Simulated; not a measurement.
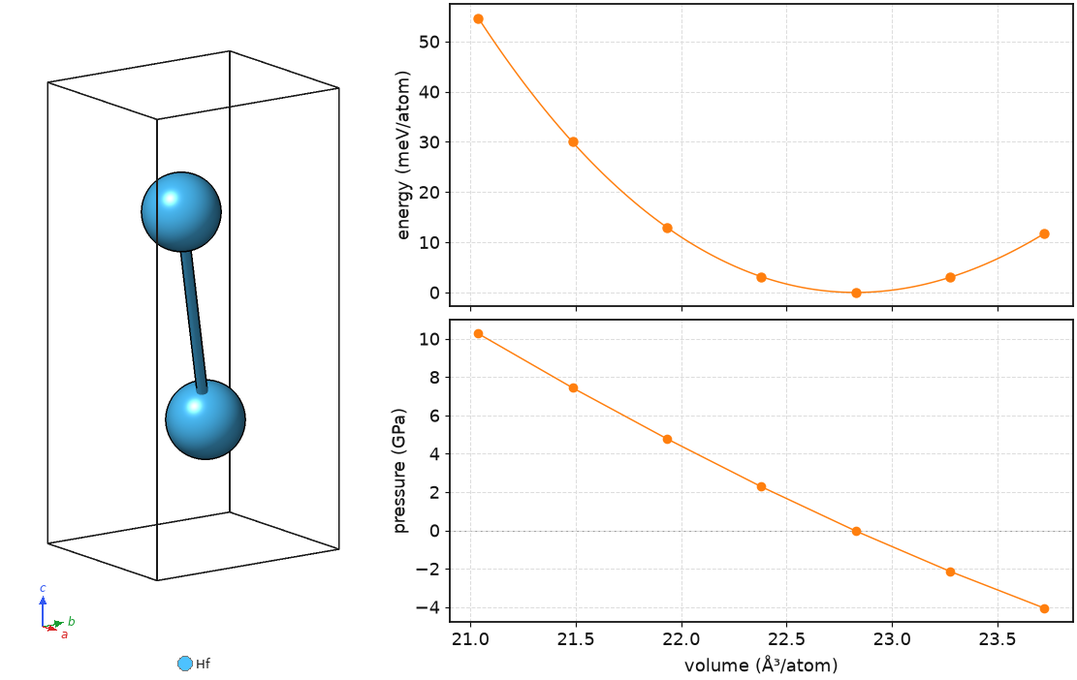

The plot gives the computed energy and pressure against volume for Hf, space group P6_3/mmc (No. 194). The conventional cell is drawn beside the plot.

Cell as given: a = 3.197 Å, b = 3.197 Å, c = 5.058 Å, α = 90.00°, β = 90.00°, γ = 120.00°; 2 atoms.

Method: plane-wave DFT, no spin polarisation; energies at scaled volumes of the given cell, shape and fractions fixed, counted from the fit's minimum, third-order Birch-Murnaghan fit. Level: HSE06.

- k mesh: 6×6×4
- occupations: Fermi–Dirac
- smearing width: 0.05 eV
- potentials: built-in PAW
- wave cutoff: 420 eV
- density cutoff: 1680 eV

Give the values behind the plot as a table.

| volume (Å³/atom) | energy (meV/atom) | pressure (GPa) |
| --- | --- | --- |
| 21.04 | 54.70 | 10.27 |
| 21.49 | 30.00 | 7.44 |
| 21.93 | 12.94 | 4.78 |
| 22.38 | 3.11 | 2.28 |
| 22.83 | 0.01 | −0.03 |
| 23.28 | 3.06 | −2.14 |
| 23.72 | 11.75 | −4.06 |

Limits of the calculation: coarse k mesh; the atomic fractions, and in a volume scan the shape, are frozen while scaling, which makes layered, chain and framework solids too stiff.

Timing: the HSE06 equation of state behind this (2 atoms in its input) took 2.9 min on 2 threads of AMD EPYC 7R13 (Zen 3). The host was shared, and the program was a development build.
